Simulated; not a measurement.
```yaml
crystal:
  lattice:
    - [4.19947, 0.00000, 0.00000]
    - [0.00000, 4.19947, 0.00000]
    - [0.00000, 0.00000, 8.21611]
  atoms:
    - { symbol: Cd, position: [0.00000, 0.00000, 0.00000] }
    - { symbol: Cd, position: [0.50000, 0.50000, 0.50000] }
    - { symbol: Au, position: [0.00000, 0.50000, 0.25000] }
    - { symbol: Au, position: [0.50000, 0.00000, 0.75000] }
    - { symbol: Au, position: [0.50000, 0.00000, 0.25000] }
    - { symbol: Au, position: [0.00000, 0.50000, 0.75000] }
    - { symbol: Au, position: [0.00000, 0.00000, 0.50000] }
    - { symbol: Au, position: [0.50000, 0.50000, 0.00000] }
```

Space group I4/mmm; the calculation finds a residual pressure of about 3 GPa at this fixed cell. The cell comes from a database of computed structures, not from a measurement.

All numbers below come from DFT PBE, scalar-relativistic, plane waves, PAW.

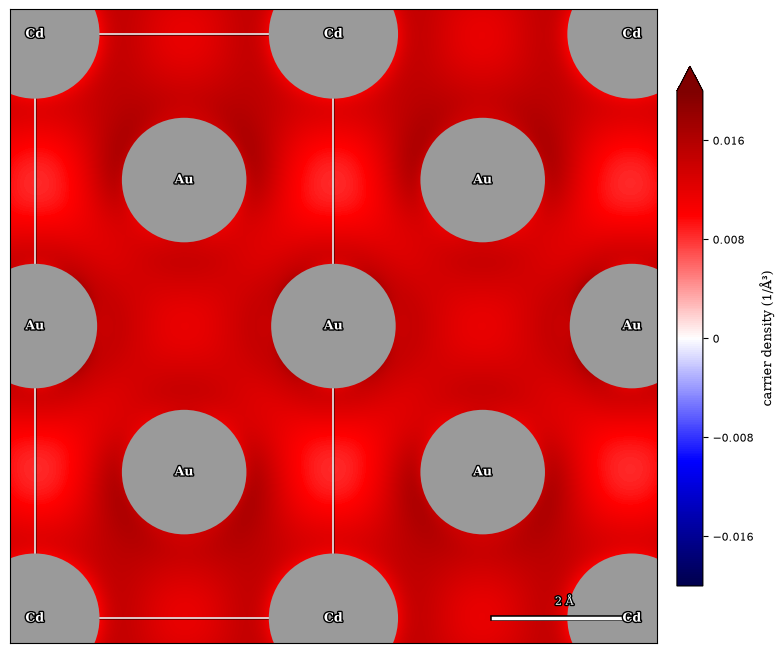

CdAu₃. Where the extra electron sits when 0.1 electron is added to the 4-atom cell of the calculation (uniform compensating background, atoms fixed); the change of density for each carrier, counted positive where the carrier is: a map on the (010) plane of the conventional cell, with grey discs over the atomic cores. Cores are masked to 0.9 Å (Cd) and 0.9 Å (Au).

Core electrons are frozen (PAW), so the fields are smoothed inside the atomic spheres.

Where does the doped charge go?

Answer. The added electron is spread through the whole cell, and no element is preferred much beyond its share of the volume; the electrons' screening of the uniform background evens it out.
Over the whole cell, outside the cores, it is densest at the edge of the masked core of Au.
The counter-flow of charge adds up to under 0.1 e for each carrier.
These are shares of the net change, screening included; the states that take the carrier can be more concentrated.

Of two timed runs behind this (inputs of 4 atoms), the shorter took 49 s of wall time and the longer 55 s, on one thread of Arm Neoverse V1. Launch command: `dft run input.yaml --threads 1 --pin off --max-ram 2560MiB --backend cpu --events-out ev --progress --plain --runs-dir out`. The hosts were shared with other jobs. The program was a development build.
